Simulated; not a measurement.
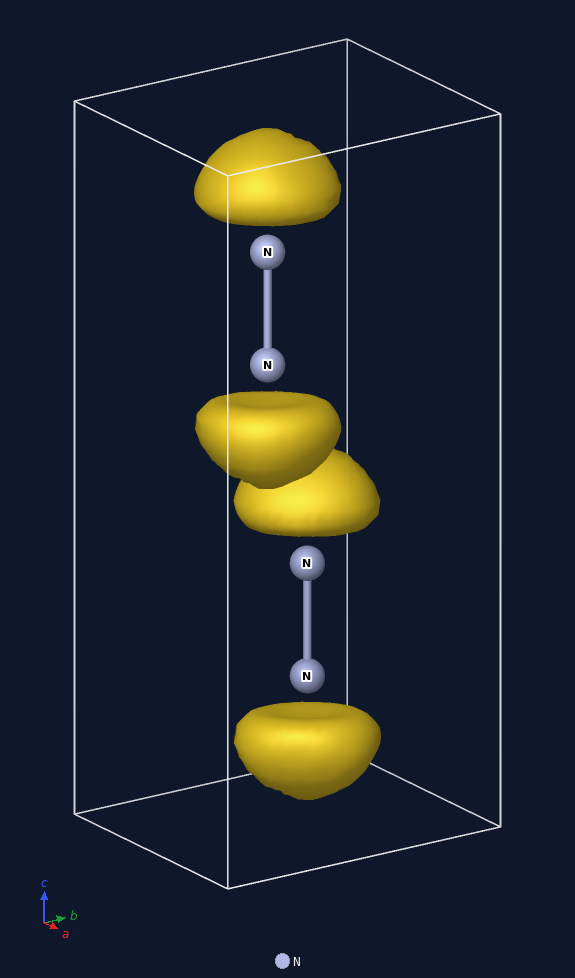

N. Isosurface of the ELF at 0.9 (yellow), seen slightly off an axis. Core shells and regions of very low density are left out. Sticks mark near contacts.

Space group P6₃/mmc; a cell that goes back to a database of computed crystals (as listed there, or changed since), not necessarily the ambient phase; not relaxed (largest force 0.5 eV/Å).

These are results of Kohn-Sham DFT of a periodic cell, PBE, built-in PAW, not measurements.

Core electrons are frozen (PAW), and the valence fields are smoothed inside the atomic spheres.

```cif
data_structure
_symmetry_space_group_name_H-M 'P 1'
_symmetry_Int_Tables_number 1
_cell_length_a 4.1393
_cell_length_b 4.1393
_cell_length_c 6.9590
_cell_angle_alpha 90.000
_cell_angle_beta 90.000
_cell_angle_gamma 120.000
_cell_volume 103.26
loop_
_atom_site_label
_atom_site_type_symbol
_atom_site_fract_x
_atom_site_fract_y
_atom_site_fract_z
_atom_site_occupancy
N1 N 0.66667 0.33333 0.67107 1
N2 N 0.66667 0.33333 0.82893 1
N3 N 0.33333 0.66667 0.17107 1
N4 N 0.33333 0.66667 0.32893 1
```

Where are the electrons localised?

Answer. At this value the surface marks out four lobes on N, pointing away from the bonds (lone pairs), counted in one cell of 4 atoms. Any copies at cell faces, edges or corners count once.

Values along some short contacts:
N–N (1.10 Å): the ELF peaks at about 0.85 between the atoms (inside overlapping PAW spheres, so only a guide): a multiple bond.

Metal or insulator at this level of theory?

Answer. It is gapped, with a Kohn–Sham gap of 7.1 eV on the k-point mesh (the band edges may lie off the mesh, which would make the gap smaller).

Run time: the PBE single point behind this (4 atoms in its input) took 1.1 s of wall time on 2 threads of Arm Neoverse V2, with a peak memory of 0.33 GiB. Command: `dft run input.yaml --threads 2 --pin off --max-ram 5120MiB --backend cpu --events-out ev --progress --plain --runs-dir out`. The host was shared with other jobs. The program was a development build.
